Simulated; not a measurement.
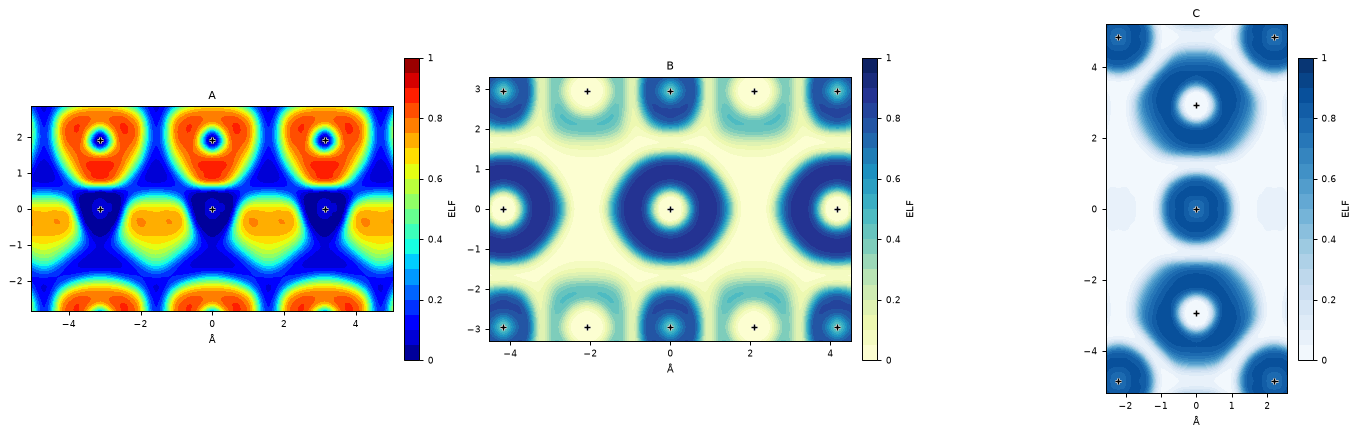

The electron localisation function of 3 systems, each on a plane through atoms (crosses mark nuclei in the plane).

These are results of an electronic-structure code, DFT PBE, scalar-relativistic, plane waves, PAW, not measurements.

System 1: AlN, the (100) plane of the conventional cell. Space group P6₃mc.

```
CELL_PARAMETERS angstrom
3.13025 0.00000 0.00000
-1.56512 2.71087 0.00000
0.00000 0.00000 5.01799
ATOMIC_POSITIONS crystal
Al 0.33333 0.66667 0.99923
Al 0.66667 0.33333 0.49923
N 0.33333 0.66667 0.38077
N 0.66667 0.33333 0.88077
```

System 2: CaBr$_{2}$, the (11̄0) plane of the conventional cell. Space group P4₂/mnm; a cell that goes back to a database of computed crystals (as listed there, or changed since), not necessarily the ambient phase.

```
Ca Br
1.0
     6.86219    0.00000    0.00000
     0.00000    6.86219    0.00000
     0.00000    0.00000    4.40130
Ca Br
2 4
Direct
  0.00000 0.00000 0.00000
  0.50000 0.50000 0.50000
  0.80295 0.19705 0.50000
  0.69705 0.69705 0.00000
  0.30295 0.30295 0.00000
  0.19705 0.80295 0.50000
```

System 3: CsPbF$_{3}$, the (110) plane of the conventional cell. Space group Pm-3m; computed pressure about 60 GPa in this cell.

```yaml
crystal:
  lattice:
    - [4.17256, 0.00000, 0.00000]
    - [0.00000, 4.17256, 0.00000]
    - [0.00000, 0.00000, 4.17256]
  atoms:
    - { symbol: Cs, position: [0.50000, 0.50000, 0.50000] }
    - { symbol: Pb, position: [0.00000, 0.00000, 0.00000] }
    - { symbol: F, position: [0.50000, 0.00000, 0.00000] }
    - { symbol: F, position: [0.00000, 0.50000, 0.00000] }
    - { symbol: F, position: [0.00000, 0.00000, 0.50000] }
```

Which map belongs to which system?

Panel A is system 1, AlN: the plane holds Al and N. Al–N (1.91 Å): the ELF peaks at about 0.90 in the valence shell of N, 0.7 Å from its nucleus, and is about 0.85 at the midpoint. Panel B is system 3, CsPbF$_{3}$: the plane holds Cs, Pb and F. Pb–F (2.09 Å): the ELF is about 0.20 at the midpoint (no localised pair shows between them). Panel C is system 2, CaBr$_{2}$: the plane holds Ca and Br. Ca–Br (2.94 Å): the ELF is about 0.35 at the midpoint (an ionic contact with no shared pair).

Run times: 3 timed runs behind this (inputs of 4 to 6 atoms) took 13 to 25 s of wall time each, on one thread of Arm Neoverse V1 or Arm Neoverse V2. For example: PBE single point (6 atoms), 13 s; PBE cell relaxation (4 atoms), 22 s. Launch command: `dft run input.yaml --threads 1 --pin off --max-ram 2560MiB --backend cpu --events-out ev --progress --plain --runs-dir out`. This isn't a like-for-like benchmark. The hosts were shared with other jobs. The program was a development build.
